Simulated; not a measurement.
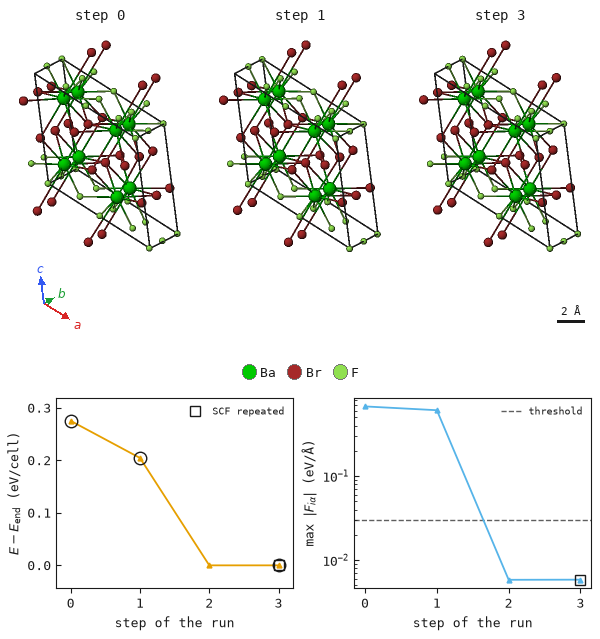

Frames of a relaxation of crystalline BaBrF (set up in P1), marked on the history of the run. Style: ball-and-stick. Shown: the cell of the calculation, slightly off an axis.

The calculation used DFT PBE, scalar-relativistic, plane waves, PAW.

Input
```yaml
crystal:
  lattice:
    - [0.0, -9.0829403659, 0.0]
    - [9.0829403659, 0.0, 0.0]
    - [-4.541470183, 4.541470183, 7.597881404]
  atoms:
    - { symbol: Ba, position: [0.6622474134, 0.4171438112, 0.8198421538] }
    - { symbol: Ba, position: [0.1496086833, 0.4046106414, 0.8095181114] }
    - { symbol: Ba, position: [0.6530728902, 0.9109201343, 0.8069550419] }
    - { symbol: Ba, position: [0.1522491404, 0.8994356615, 0.8020028244] }
    - { symbol: Ba, position: [0.6060501441, 0.3481743857, 0.1869972578] }
    - { symbol: Ba, position: [0.0862168002, 0.3436096902, 0.179464224] }
    - { symbol: Ba, position: [0.5958054051, 0.8451432287, 0.1977931834] }
    - { symbol: Ba, position: [0.0920979113, 0.8428768803, 0.1853124049] }
    - { symbol: Br, position: [0.3196577853, 0.5782969835, 0.6519165249] }
    - { symbol: Br, position: [0.8262038834, 0.5752468166, 0.6554353279] }
    - { symbol: Br, position: [0.3219755267, 0.0782633048, 0.647136771] }
    - { symbol: Br, position: [0.8214342902, 0.0672756674, 0.6373225664] }
    - { symbol: Br, position: [0.4267023341, 0.1842060835, 0.3515478134] }
    - { symbol: Br, position: [0.9189694984, 0.1721449667, 0.3439804683] }
    - { symbol: Br, position: [0.4242577516, 0.6727861378, 0.3523584166] }
    - { symbol: Br, position: [0.926317323, 0.6764291191, 0.3489821012] }
    - { symbol: F, position: [0.7496466822, 0.7424435459, -0.0067909216] }
    - { symbol: F, position: [0.2605779801, 0.7641408394, 0.0087579166] }
    - { symbol: F, position: [0.7613848081, 0.2508374442, 0.0100661474] }
    - { symbol: F, position: [0.2404333922, 0.2464342164, -0.0079453482] }
    - { symbol: F, position: [0.5046750529, 0.001638133, 0.0044210331] }
    - { symbol: F, position: [-0.0057033963, -0.0024964088, -0.0012822178] }
    - { symbol: F, position: [0.4967850253, 0.4979103291, -0.0053957155] }
    - { symbol: F, position: [-0.0149397508, 0.4935593546, -0.0044580635] }
basis:
  ecutwfc: 420
  xc_grid: 2
kpoints:
  mp_grid: { grid: [2, 2, 2], shift: [0.0, 0.0, 0.0] }
hamiltonian:
  xc: pbe
scf:
  occupations: { method: gaussian, width: 0.02 }
output:
  forces: true
  stress: false
  eigenvalues: true
relax:
  adjacent_minimum: "off"
  f_tol: 0.03
  max_steps: 25
```

Run as
```bash
dft run input.yaml --threads 8 --pin off --max-ram 16384MiB --backend cpu --events-out ev --progress --plain --runs-dir out
```

Describe the path.

Over 2 accepted moves (3 points after the start) the energy falls by 0.275 eV per cell of the calculation. The largest force component goes from 0.68 to 0.0059 eV/Å. 1 step only repeated the SCF at the same geometry. The largest moves, 0.13 Å, are those of Ba5 and F18. Ba5 goes roughly along [−3 −1 1]. Largest moves by element: Ba 0.13 Å, F 0.12 Å, Br 0.08 Å. The cell doesn't change. Near-neighbour distances that change, for instance: Ba1–F24 2.519 → 2.692 Å, Ba6–F19 2.534 → 2.694 Å, Ba5–F20 2.851 → 2.693 Å, Ba1–F17 2.536 → 2.693 Å. Bond angles that change, for instance: Ba4–F18–Ba7 111.9° → 106.7°, Ba2–F18–Ba8 102.1° → 106.9°, Ba4–Br10–Ba5 106.8° → 110.9°. The space group (tolerance 0.01 Å) goes from P1 (No. 1) to P4/nmm (No. 129). From step 0 to 1: Ba5 moves most (0.19 Å), energy −70.7 meV per cell of the calculation. From step 1 to 3: Ba atoms move most (0.08 Å), energy −0.205 eV per cell of the calculation.

```
step  E − E(0), meV/atom  largest force component, eV/Å                         note
   0                0.00                         0.6773                             
   1               -2.95                         0.6103                             
   2              -11.47                         0.0058                             
   3              -11.47                         0.0059  same geometry, SCF repeated
```

Timing: the PBE relaxation behind this (24 atoms in its input) needed 21 s of wall time on 8 threads of Arm Neoverse V2, with a peak memory of 2.9 GiB. The host was shared, and the program was a development build.
